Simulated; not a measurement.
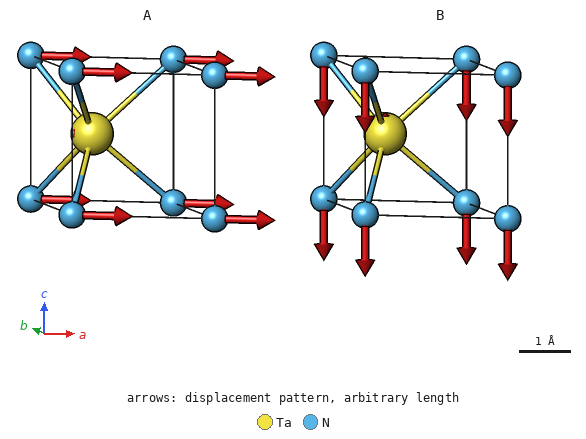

Modes of a crystal of TaN relaxed at 15 GPa, space group P-6m2 (No. 187), at the zone centre (one member of each degenerate set). The red arrows are the displacements of the atoms (eigenvector over the root of the mass), of arbitrary overall length and sign. The picture is a ball-and-stick view of the cell of the calculation, seen slightly off an axis.

All numbers below come from an electronic-structure code, DFT PBE, scalar-relativistic, plane waves, PAW.

The frequencies depend somewhat on the k-mesh and the smearing.

Which are infrared-active and which Raman-active?

A is E′, infrared- and Raman-active by symmetry (547 cm⁻¹). B is A₂″, infrared-active by symmetry (581 cm⁻¹). In a metal the free carriers screen the infrared response.

The PBE phonon run behind this took 58 s of wall time on one thread of Intel Xeon Platinum 8488C (Sapphire Rapids), with a peak memory of 0.9 GiB. The host was shared, and the program was a development build.
